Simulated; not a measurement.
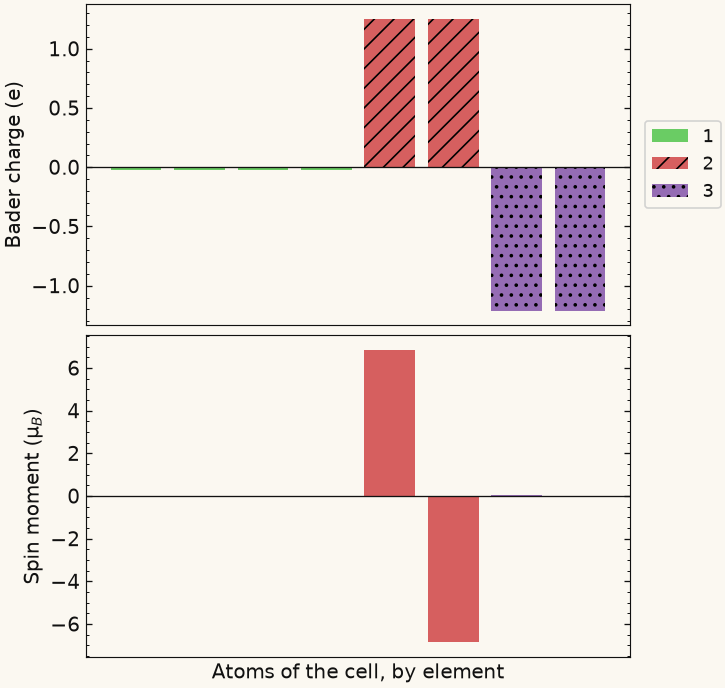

Bader charges of the atoms (positive: electrons lost), with their spin moments below.

System: EuIn₂Au, space group Cmcm (No. 63), 8 atoms in the cell; a = 6.09 Å, b = 6.09 Å, c = 7.65 Å, α = 90.00°, β = 90.00°, γ = 134.10°.

Level of theory: DFT with PBE, PAW plane waves, spin-polarised, 5×5×3 k mesh, 420 eV cutoff.

Question: Which number is which element?

Answer: 1 is In; 2 is Eu; 3 is Au. The Bader charges are Eu +1.25 e, In −0.02 e and Au −1.21 e.

Spin-orbit coupling is left out, which matters for Au and Eu.

The run behind this (8 atoms in its input) took 3.9 min (wall time) on one thread (processor not recorded). The program was a development build.
